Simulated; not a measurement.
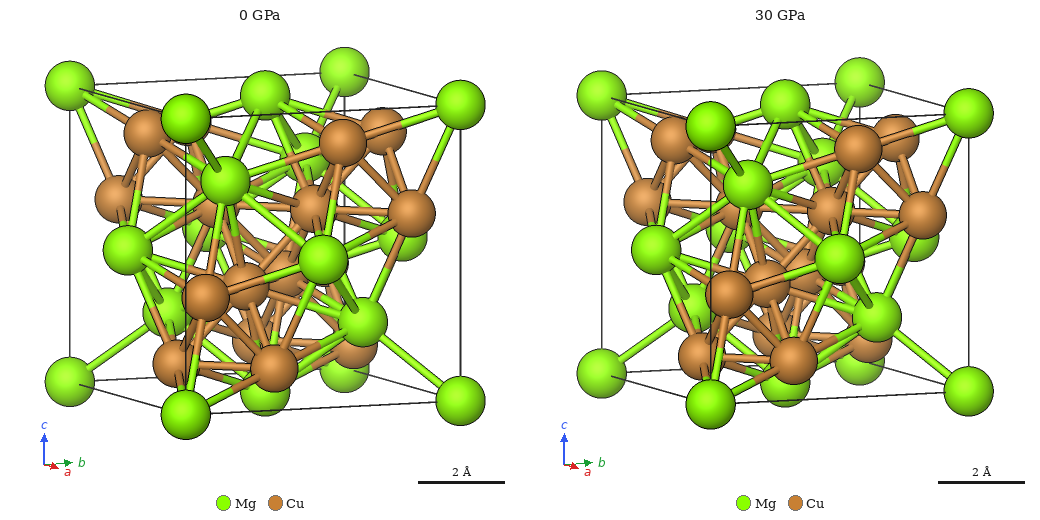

MgCu2, cubic Laves phase (C15, MgCu₂ type), space group Fd-3m (No. 227), relaxed (cell and atoms) under a series of hydrostatic pressures; the conventional cell is drawn at the lowest and the highest, to one scale (sticks follow a distance rule). The start was a structure as deposited in the Crystallography Open Database.

Alike in all runs: unnamed code; functional PBEsol; potentials built-in PAW; cutoff 420 eV; k mesh 5 × 5 × 5 on the run's cell of 6 atoms; occupations fermi-dirac, width 0.05 eV; no spin polarisation; no spin-orbit coupling.

| pressure (GPa) | volume (Å³/atom) | a (Å) |
| --- | --- | --- |
| 0.0 | 13.960 | 6.945 |
| 2.0 | 13.704 | 6.903 |
| 5.0 | ? | ? |
| 10.0 | 12.883 | 6.762 |
| 20.0 | 12.136 | 6.629 |
| 30.0 | 11.568 | 6.524 |

Q: What equation of state do the given rows imply, and what volume does it predict for the missing row?

A: The fit gives V0 = 13.96 Å³/atom, B0 = 103 GPa and B0′ = 4.6, which puts the volume at 5.0 GPa at 13.36 Å³/atom. The run gave volume 13.364 Å³/atom; a 6.845 Å.

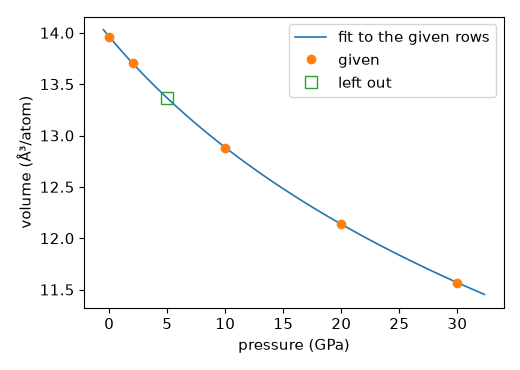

Volume against pressure, with the fit. The structure was kept in its own symmetry, so a change to another phase within this range wouldn't be seen.

Caveat: the plane-wave basis is chosen anew once the cell has moved, so the energies of steps on either side of that aren't comparable.

Cost: 6 timed runs behind this (PBEsol cell relaxation; inputs of 6 atoms) took 7.4 to 9.3 s of wall time each (median 7.8 s), on 2 threads of Arm Neoverse V2. Launch command: `dft run input.yaml --threads 2 --pin off --max-ram 5632MiB --backend cpu --events-out ev --progress --plain --runs-dir out`. The hosts were shared, so the times are rough. The program was a development build.
